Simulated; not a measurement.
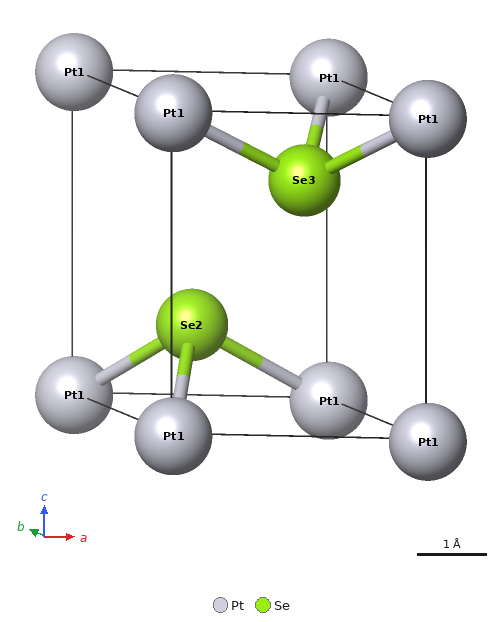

**Figure 1.** The structure as given in the input (ball-and-stick view of the cell of the calculation, seen slightly off an axis; atoms are numbered from 1 in the order of the input). Near neighbours in the crystal (not all of them lie inside the picture): Pt has 6 Se at 2.41 to 2.53 Å; Se has 3 Pt at 2.41 to 2.53 Å.

# PtSe2: a changed input and its effect

System: PtSe2 (P1, 3 atoms in the cell).
Method of run A: DFT PBE+D3(BJ), scalar-relativistic, plane waves, PAW, no spin polarisation.

The structure derives from an entry of the Crystallography Open Database. Text and figures count atoms from 1; the logs count them from 0 in places.

## Input, run A
```yaml
crystal:
  lattice:
    - [3.7717024396, 0.0, 0.0]
    - [-1.8858512198, 3.2663901282, 0.0]
    - [0.0, 0.0, 4.8218263533]
  atoms:
    - { symbol: Pt, position: [0.0069415379, -0.0005889883, -0.0086793192] }
    - { symbol: Se, position: [0.3402748713, 0.6660776783, 0.256864428] }
    - { symbol: Se, position: [0.6527835908, 0.33451131, 0.7518148913] }
basis:
  ecutwfc: 420
kpoints:
  mp_grid: { grid: [12, 12, 8] }
hamiltonian:
  xc: pbe
  dispersion: d3bj
scf:
  occupations: { method: gaussian, width: 0.15 }
output:
  forces: true
  stress: true
  eigenvalues: true
```

Command:
```bash
dft run input.yaml --threads 1 --pin off --max-ram 2560MiB --backend cpu --events-out ev --progress --plain --runs-dir out
```

Hardware: 1 thread of AMD EPYC (Zen 3), 32 GiB of memory available, shared host.

## Output, shortened to warnings, some set-up lines, iterations and results (run A)
```
Basis set: ecut = 420 eV, 1169 PW (Γ), exchange–correlation on 54×54×72 points (8 copies of the dense FFT grid, shifted against one another)
Symmetry: 1 space group operations
k-points: 580 of 1152 (time reversal used)
Initial density: superposition of atomic densities (neutral atoms: chi_scale 0, normalization atom), corrected by the library's trained network
[...]
SCF iter   1: F=—  HF=-23463.621618 eV  |F-HF|=—  |Δ(HF+E_count)|=         —  Δρ=2.72e-3  dr2=3.15e-3  ethr=1.77e-3  ⟨swp⟩=5.1  Hψ=65908  notcnv=0
SCF iter   2: F=—  HF=-23463.623549 eV  |F-HF|=—  |Δ(HF+E_count)|=   1.93e-3  Δρ=1.29e-3  dr2=1.33e-3  ethr=6.30e-6  ⟨swp⟩=2.0  Hψ=35998  notcnv=0
SCF iter   3: F=—  HF=-23463.623173 eV  |F-HF|=—  |Δ(HF+E_count)|=   3.75e-4  Δρ=2.61e-4  dr2=4.69e-5  ethr=2.65e-6  ⟨swp⟩=2.1  Hψ=24594  notcnv=0
SCF iter   4: F=—  HF=-23463.623170 eV  |F-HF|=—  |Δ(HF+E_count)|=   3.31e-6  Δρ=6.05e-5  dr2=1.98e-6  ethr=9.38e-8  ⟨swp⟩=2.1  Hψ=28165  notcnv=0
SCF iter   5: F=—  HF=-23463.623171 eV  |F-HF|=—  |Δ(HF+E_count)|=   1.08e-6  Δρ=1.49e-5  dr2=1.47e-7  ethr=3.96e-9  ⟨swp⟩=2.0  Hψ=23462  notcnv=0
SCF iter   6: F=-23463.623171 eV  HF=-23463.623171 eV  |F-HF|=7.24e-9  |Δ(HF+E_count)|=   6.28e-8  Δρ=3.30e-6  dr2=4.53e-9  ethr=2.00e-10  ⟨swp⟩=6.1  Hψ=71550  notcnv=0
SCF 1 converged in 6 iterations: F = -23463.623171 eV  dr2 = 4.53e-9
SCF converged after 6 iterations
Free energy (F): -23463.623171 eV
Harris-Foulkes:  -23463.623171 eV  (|F-HF|=7.24e-9)
Internal energy: -23463.614692 eV  (E = F + TS)
E sigma→0 (E₀):  -23463.618931 eV
Entropy (-TS):   -0.008479 eV (-2.826 meV/atom)
Fermi energy:    13.756189 eV
--- Per-component energies (eV) ---
  E_band       = -938.952695
  E_kinetic    = 876.787207
  E_local      = -6609.514352  (includes V_loc(G=0)·N_el)
  E_nonlocal   = -990.191580
  E_hartree    = 3069.392716
  E_xc         = -471.563498
  E_vxc        = -501.124391  (∫ρ·V_xc dr)
  E_paw        = -13278.139997  (= ΣΔE_a)
  E_vpaw       = 146.307019  (= ΣTr[D̂ρ^β])
  E_aug_tail   = -0.001005  (compensation charges beyond the density's cutoff)
  E_ewald      = -6058.916563
  E_disp       = -1.467619  (pairwise vdW)
  E_smearing   = -0.008479  (= −TS)
  E_closure    = -0.000000  (closes the sum)
  Σ components = -23463.623171   (vs F -23463.623171, Δ=0.00e0)
--- Forces (eV/Å), atoms counted from 1 ---
  atom   1  Pt    -0.75470206    -0.00569494     1.09063269
  atom   2  Se    -0.04992510    -0.00319762     0.30741760
  atom   3  Se     0.80462728     0.00889231    -1.39805150
  max |Σ_I F_I| component: 1.20e-6 eV/Å
--- Stress (GPa, compression-positive) ---
        4.256282       1.448654      -2.367391
        1.448654       4.212255      -0.058262
       -2.367392      -0.058262       4.106532
  P = ⅓ Tr σ = 4.1917 GPa (41.917 kbar)
```

The input of run B differs as follows (lines with − go, lines with + come):
```diff
-  ecutwfc: 420
+  ecutwfc: "18.4 Ry"
+  hubbard: { sites: [{ species: Pt, l: d, u_eff: 1.0 }], double_counting: fll }
```

How does run B compare with run A?

The total energies belong to different models, so their difference says nothing on which is more stable or more accurate. The largest force goes from 1.613 to 1.672 eV/Å. The SCF takes 7 iterations against 6. The plane waves at Γ go from 1169 to 529. The two runs start from different initial densities, which also moves the count.

## Output, shortened to warnings, some set-up lines, iterations and results (run B)
```
Warning: basis.ecutwfc = 250.34475346308957 eV is below the records' recommended 420 eV, and the density's cutoff is lower with it unless basis.ecutrho_ratio is high enough to keep the records' density cutoff: compare with a run at a higher cutoff
Basis set: ecut = 250.34475346308957 eV, 529 PW (Γ), exchange–correlation on 40×40×50 points (8 copies of the dense FFT grid, shifted against one another)
Symmetry: 1 space group operations
k-points: 580 of 1152 (time reversal used)
Initial density: superposition of atomic densities (chi_scale 0.1, normalization cell, long waves of neutral atoms under a Hubbard term (reshape's long-wave potential 0.01 eV rms, cloud 2.56 Å wide))
[...]
SCF iter   1: F=—  HF=-23461.050327 eV  |F-HF|=—  |Δ(HF+E_count)|=         —  Δρ=5.20e-2  dr2=8.33e-1  ethr=1.65e-3  ⟨swp⟩=1.0  Hψ=80853  notcnv=0
SCF iter   2: F=—  HF=-23460.927896 eV  |F-HF|=—  |Δ(HF+E_count)|=   1.22e-1  Δρ=1.85e-2  dr2=2.26e-1  ethr=1.65e-3  ⟨swp⟩=2.1  Hψ=34885  notcnv=0  defer=2
SCF iter   3: F=—  HF=-23460.848650 eV  |F-HF|=—  |Δ(HF+E_count)|=   7.92e-2  Δρ=4.95e-3  dr2=1.08e-2  ethr=4.53e-4  ⟨swp⟩=2.0  Hψ=38542  notcnv=0  defer=302
SCF iter   4: F=—  HF=-23460.847699 eV  |F-HF|=—  |Δ(HF+E_count)|=   9.52e-4  Δρ=8.16e-4  dr2=4.05e-4  ethr=2.15e-5  ⟨swp⟩=2.0  Hψ=21386  notcnv=0  defer=302
SCF iter   5: F=—  HF=-23460.847535 eV  |F-HF|=—  |Δ(HF+E_count)|=   1.64e-4  Δρ=2.28e-4  dr2=1.82e-5  ethr=8.11e-7  ⟨swp⟩=2.0  Hψ=29292  notcnv=0  defer=302
SCF iter   6: F=—  HF=-23460.847540 eV  |F-HF|=—  |Δ(HF+E_count)|=   5.51e-6  Δρ=5.24e-5  dr2=6.96e-7  ethr=3.63e-8  ⟨swp⟩=2.0  Hψ=28131  notcnv=0  defer=302
SCF iter   7: F=-23460.847541 eV  HF=-23460.847541 eV  |F-HF|=8.80e-9  |Δ(HF+E_count)|=   4.08e-7  Δρ=1.02e-5  dr2=3.27e-8  ethr=2.00e-10  ⟨swp⟩=6.6  Hψ=67384  notcnv=0
SCF 1 converged in 7 iterations: F = -23460.847541 eV  dr2 = 3.27e-8
SCF converged after 7 iterations
Free energy (F): -23460.847541 eV
Harris-Foulkes:  -23460.847541 eV  (|F-HF|=8.80e-9)
Internal energy: -23460.838586 eV  (E = F + TS)
E sigma→0 (E₀):  -23460.843063 eV
Entropy (-TS):   -0.008955 eV (-2.985 meV/atom)
Fermi energy:    13.656474 eV
--- Per-component energies (eV) ---
  E_band       = -962.249873
  E_kinetic    = 885.338361
  E_local      = -6609.820234  (includes V_loc(G=0)·N_el)
  E_nonlocal   = -980.190944
  E_hartree    = 3070.640778
  E_xc         = -473.494143
  E_vxc        = -503.575311  (∫ρ·V_xc dr)
  E_hubbard    = 0.462645  (on-site DFT+U / exact-exchange correction)
  E_vhub       = -3.464182  (the Hubbard potential's part of the band-sum identity)
  E_paw        = -13293.364323  (= ΣΔE_a)
  E_vpaw       = 108.199207  (= ΣTr[D̂ρ^β])
  E_aug_tail   = -0.026545  (compensation charges beyond the density's cutoff)
  E_ewald      = -6058.916563
  E_disp       = -1.467619  (pairwise vdW)
  E_smearing   = -0.008955  (= −TS)
  E_closure    = 0.000000  (closes the sum)
  Σ components = -23460.847541   (vs F -23460.847541, Δ=0.00e0)
--- Forces (eV/Å), atoms counted from 1 ---
  atom   1  Pt    -0.80329209    -0.01159201     1.13086290
  atom   2  Se    -0.05821852    -0.00368639     0.30230208
  atom   3  Se     0.86151065     0.01527838    -1.43315973
  max |Σ_I F_I| component: 5.25e-6 eV/Å
--- Stress (GPa, compression-positive) ---
        4.344095       1.603845      -2.571353
        1.603845       4.301272      -0.069079
       -2.571350      -0.069079       3.686081
  P = ⅓ Tr σ = 4.1105 GPa (41.105 kbar)
Occupation matrices written to [file]
```

## The two runs side by side

```tsv
quantity	run A	run B
outcome	converged	converged
free energy per atom (eV)	−7821.2077	−7820.2825
energy per atom, smearing taken to zero (eV)	−7821.2063	−7820.2810
gap on the mesh (eV)	0.00	0.00
pressure (GPa)	4.19	4.11
largest force (eV/Å)	1.613	1.672
SCF iterations	6	7
irreducible k-points	580	580
plane waves at Γ	1169	529
wall time (shared host)	59 s	53 s
```

For both runs: Spin–orbit coupling is left out, which matters for Pt. For run B: These settings are looser than, or depart from, a standard set-up, so the numbers are not reference values for this system. Warnings: the cutoff is below the recommended one.
